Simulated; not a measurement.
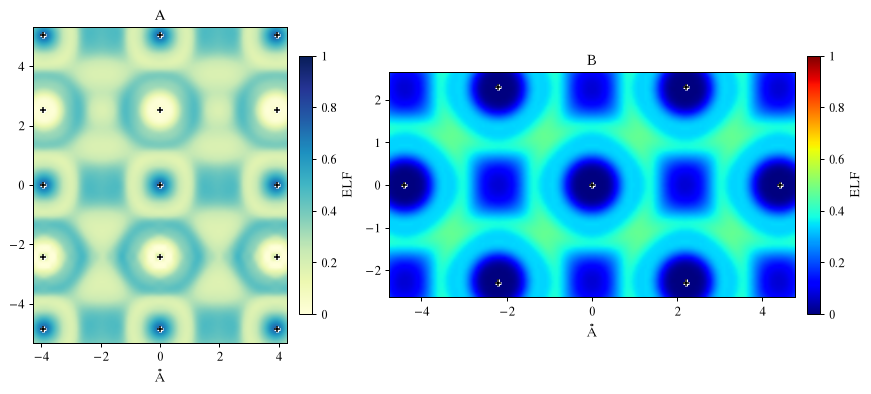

The electron localisation function of 2 systems, each on a plane through atoms (crosses mark nuclei in the plane).

The calculation used DFT r2SCAN, scalar-relativistic, plane waves, PAW.

System 1: Ni7Ge4, the (100) plane of the conventional cell. Space group P-6m2; a cell that goes back to a database of computed crystals (as listed there, or changed since), not necessarily the ambient phase; computed without spin polarisation.

```yaml
crystal:
  lattice:
    - [3.93584, 0.00000, 0.00000]
    - [-1.96792, 3.40854, 0.00000]
    - [0.00000, 0.00000, 9.92155]
  atoms:
    - { symbol: Ni, position: [0.00000, 0.00000, 0.37313] }
    - { symbol: Ni, position: [0.00000, 0.00000, 0.87876] }
    - { symbol: Ni, position: [0.00000, 0.00000, 0.12124] }
    - { symbol: Ni, position: [0.00000, 0.00000, 0.62687] }
    - { symbol: Ni, position: [0.66667, 0.33333, 0.50000] }
    - { symbol: Ni, position: [0.33333, 0.66667, 0.24493] }
    - { symbol: Ni, position: [0.33333, 0.66667, 0.75507] }
    - { symbol: Ge, position: [0.66667, 0.33333, 0.24358] }
    - { symbol: Ge, position: [0.66667, 0.33333, 0.75642] }
    - { symbol: Ge, position: [0.33333, 0.66667, 0.00000] }
    - { symbol: Ge, position: [0.33333, 0.66667, 0.50000] }
```

System 2: Sn, the (001) plane of the conventional cell. Space group Fmmm; changed on purpose from its base cell (strain +0.0375 x Voigt [0, 0, 0, 0, 0, 1], atoms carried along); computed pressure about −3 GPa in this cell.

```xyz
4
Lattice="3.1218 -3.1218 0.0000 3.2412 3.2412 0.0000 0.0000 0.0000 5.8313" Properties=species:S:1:pos:R:3 pbc="T T T"
Sn    0.0000    0.0000    0.0000
Sn    1.5609   -1.5609    2.9156
Sn    3.1815    0.0597    0.0000
Sn    1.6206    1.6206    2.9156
```

Match each panel to its system.

Panel A is system 1, Ni7Ge4: the plane holds Ni and Ge. Ni–Ge (2.43 Å): the ELF is about 0.40 at the midpoint. Panel B is system 2, Sn: the plane holds Sn. Sn–Sn (3.18 Å): the ELF is about 0.45 at the midpoint.

Of two timed runs behind this (r2SCAN single point), the shorter took 27 s of wall time and the longer 69 s, on 1 to 2 threads of Intel Xeon 6975P-C (Granite Rapids). Launch command of the longer: `dft run input.yaml --threads 2 --pin off --max-ram 5120MiB --backend cpu --events-out ev --progress --plain --runs-dir out`. The hosts were shared, and the program was a development build.
